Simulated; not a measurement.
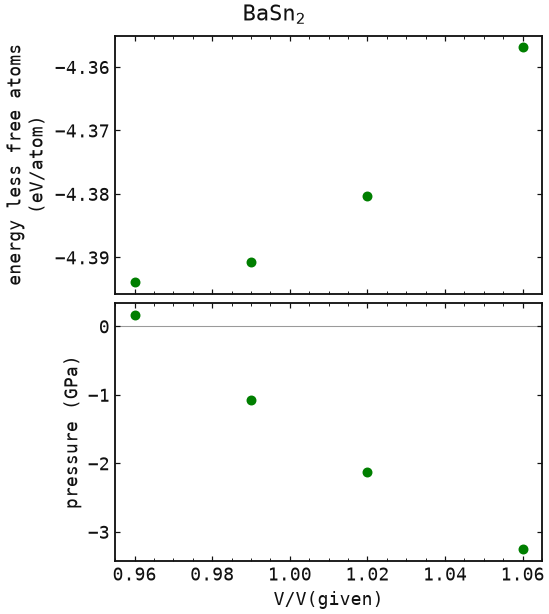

Plotted: energy less free atoms and pressure against V/V(given) for BaSn₂, space group P-3m1 (No. 164).

Cell as given: a = 4.652 Å, b = 4.652 Å, c = 5.546 Å, α = 90.00°, β = 90.00°, γ = 120.00°; 3 atoms.

Calculation: periodic Kohn-Sham DFT of a crystal at fixed atoms, scaled to the stated factor times the given cell; pressure positive in compression, energy less spherical unpolarised free atoms. Level: LDA.

method all-electron LAPW; relativity scalar; k mesh 8×8×6; occupations Fermi–Dirac; smearing width 0.08 eV; basis error target 0.5 (meV/atom); nucleus Gaussian.

V(given) is 34.65 Å³/atom.

Tabulate the plotted points.

```json
{"V/V(given)": "0.96", "energy less free atoms (eV/atom)": "-4.3939", "pressure (GPa)": "0.169"}
{"V/V(given)": "0.99", "energy less free atoms (eV/atom)": "-4.3908", "pressure (GPa)": "-1.077"}
{"V/V(given)": "1.02", "energy less free atoms (eV/atom)": "-4.3803", "pressure (GPa)": "-2.121"}
{"V/V(given)": "1.06", "energy less free atoms (eV/atom)": "-4.3569", "pressure (GPa)": "-3.258"}
```

Keep in mind: no spin-orbit coupling on heavy atoms; the atomic fractions, and in a volume scan the shape, are frozen while scaling, which makes layered, chain and framework solids too stiff.

Run times: 4 timed runs behind this (inputs of 3 atoms) took 60 to 70 s of wall time each, on one thread of Arm Neoverse V2. Launch command: `dft run input.yaml --threads 1 --pin off --max-ram 4096MiB --backend cpu --events-out ev --progress --plain --runs-dir out`. The hosts were shared, and the program was a development build.
